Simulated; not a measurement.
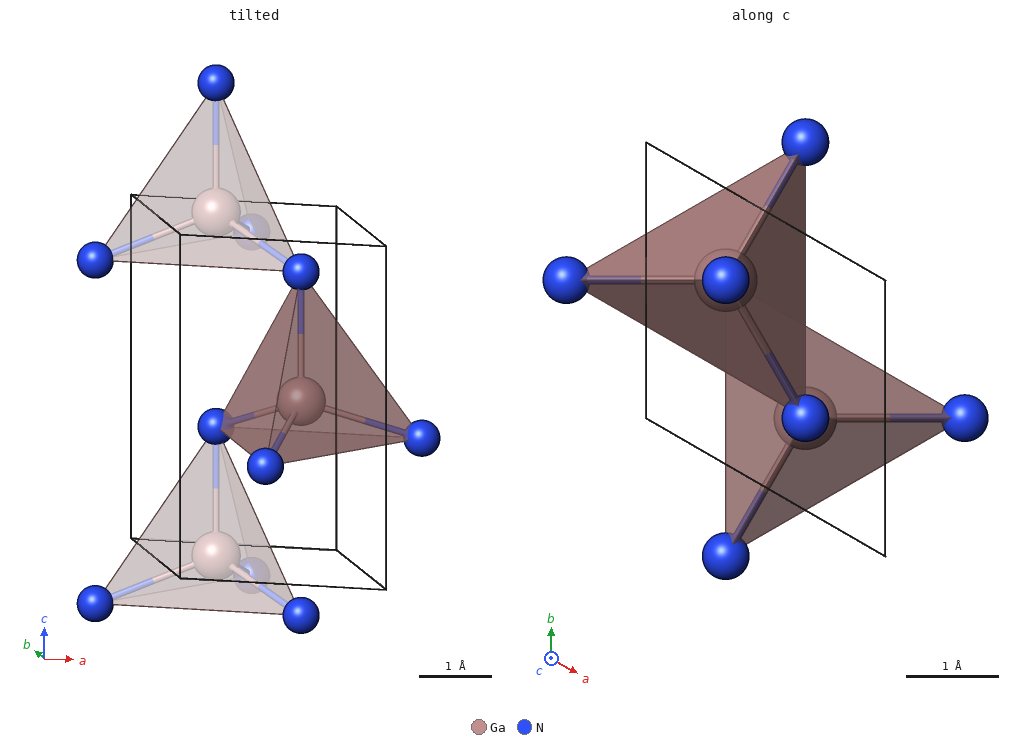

The figure gives a polyhedral picture of the atoms, viewed slightly off an axis and along the c axis. The wireframe shows the conventional unit cell. A few atoms beyond the faces are included.

GaN, wurtzite, space group P6_3mc (No. 186), a = 3.009 Å, b = 3.009 Å, c = 4.901 Å, α = 90.00°, β = 90.00°, γ = 120.00°. It derives from a structure as deposited in the Crystallography Open Database. The cell was then strained or its atoms displaced on purpose. The program was used for an electronic-structure calculation on it.

This one geometry was computed with an electronic-structure code (DFT, plane waves, PAW) at three levels of theory: r2SCAN, PBE and HSE06. It was relaxed with r2SCAN and then strained.

Which level gives the highest pressure at this volume, and what does that say about its equilibrium volume?

Answer. Highest: PBE (54.0 GPa), which points to the largest equilibrium volume. Lowest, with the smallest volume: r2SCAN (47.5 GPa) and HSE06 (47.7 GPa). Levels within 0.5 GPa of each other can't be told apart.

How does the band gap change with the level of theory?

Answer. PBE: a gap of 3.05 eV, direct; r2SCAN: a gap of 3.52 eV, direct; HSE06: a gap of 4.47 eV, direct.

Collect the results in a table.

Answer.
| level | cutoff (eV) | k-mesh of the run's cell | gap (eV) | pressure (GPa) |
| --- | --- | --- | --- | --- |
| r2SCAN | 500 | 12×12×6 | 3.52 | 47.5 |
| PBE | 420 | 12×12×6 | 3.05 | 54.0 |
| HSE06 | 420 | 6×6×4 | 4.47 | 47.7 |

Gaps are taken on the k-mesh or band path of each run.

Wall time of the runs with 4 atoms in the input: PBE single point, 2.4 s; r2SCAN single point, 4.6 s; HSE06 single point, 32 s. They ran on 4 threads of Arm Neoverse V1. Launch command: `dft run input.yaml --threads 4 --pin off --max-ram 5529MiB --backend cpu --events-out ev --progress --plain --runs-dir out`. Each time covers all that its run computed. The hosts were shared, and the program was a development build.
